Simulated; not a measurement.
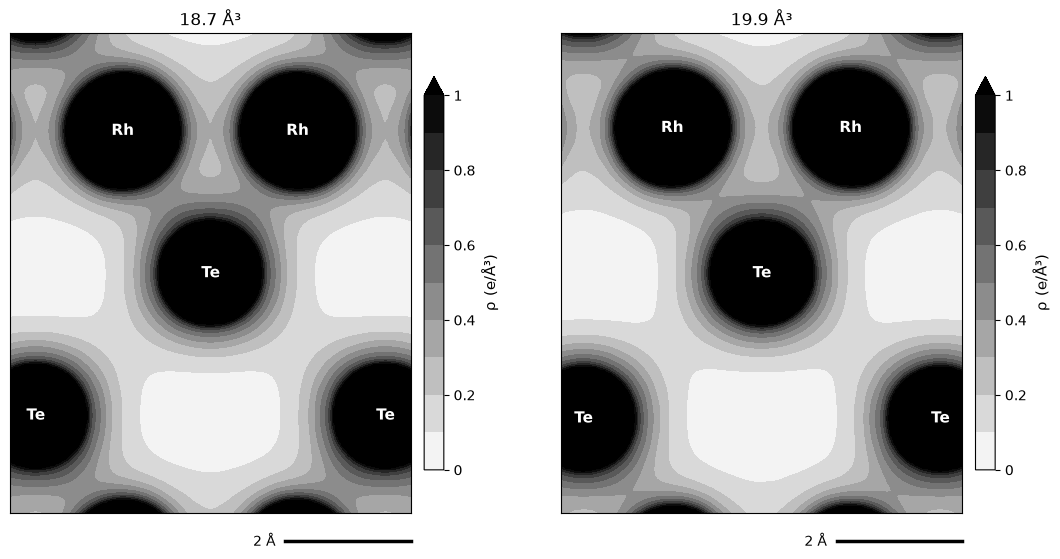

TeRh. The valence pseudo-density of cells scaled evenly to different volumes (given per atom above each panel), on the (110) plane of each (indices in the axes of the cell below), at one length scale and on one colour scale.

Method: Kohn-Sham DFT of a periodic cell, PBE, built-in PAW.

In a PAW calculation such maps are meaningful between the atoms, not at the nuclei.

The largest cell:

```
CELL_PARAMETERS angstrom
4.01642 0.00000 0.00000
-2.00821 3.47833 0.00000
0.00000 0.00000 5.69748
ATOMIC_POSITIONS crystal
Te 0.66667 0.33333 0.75000
Te 0.33333 0.66667 0.25000
Rh 0.00000 0.00000 0.50000
Rh 0.00000 0.00000 0.00000
```

| volume (Å³/atom) | Te–Rh contact in the plane (Å) | ρ at its midpoint (e/Å³) | pressure (GPa) | 
| --- | --- | --- | --- |
| 18.73 | 2.667 | 0.442 | 12.7 | 
| 19.12 | 2.685 | ? | ? | 
| 19.90 | 2.721 | 0.404 | 3.0 | 

### What values belong in the row with question marks?

Over the known rows ln ρ falls by 1.66 per Å of Te–Rh distance (the line through the two), which gives 0.429 e/Å³ at 2.685 Å; the calculation gives 0.428 e/Å³. For the pressure, a straight line in volume between the neighbouring rows gives 9.5 GPa; the calculation gives 9.1, lower because pressure rises ever faster on compression.

Timing: 3 timed runs behind this (PBE single point; inputs of 4 atoms) took 3.4 to 4.1 s of wall time each, on 2 threads of Intel Xeon at 2.7 GHz. Launch command: `dft run input.yaml --threads 2 --pin off --max-ram 5120MiB --backend cpu --events-out ev --progress --plain --runs-dir out`. The hosts were shared, so the times are rough. The program was a development build.
